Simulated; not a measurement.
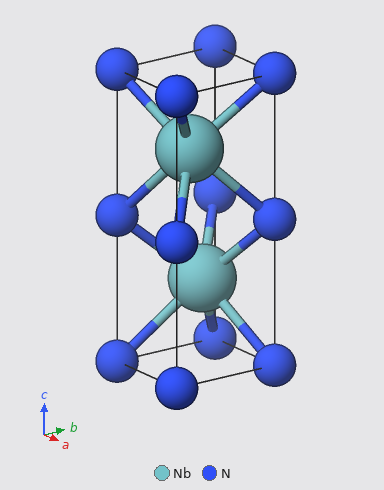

An orthographic ball-and-stick view of the structure, slightly off an axis. The conventional unit cell is outlined; an atom on or near a face, edge or corner is repeated at each equivalent position. Cell: a = 2.967 Å, b = 2.967 Å, c = 5.538 Å, α = 90.00°, β = 90.00°, γ = 120.00°.

Characterise what is shown.

The solid is NbN. It belongs to space group P6_3mc (No. 186) and has a primitive hexagonal lattice. In the cell are 2 Nb, 2 N, which makes 2 formula units. Numbers of contacts at bonding distance: Nb 12 and N 6. Not all metal-metal contacts are counted.

Its origin is a structure as deposited in the Crystallography Open Database. The cell was then strained or its atoms displaced on purpose. A calculation with the program used it as input.

At this level of theory the cell isn't at rest (stretched, at -8 GPa and force components up to 1.3 eV/Å), so its distances can differ from those at equilibrium, the more so the softer the solid.

Run time: the LDA single point behind this (4 atoms in its input) took 12 s of wall time on one thread (processor not recorded). Launch command: `dft run input.yaml --threads 1 --pin off --max-ram 1228MiB --backend cpu --events-out ev --progress --plain --runs-dir out`. The program was a development build.
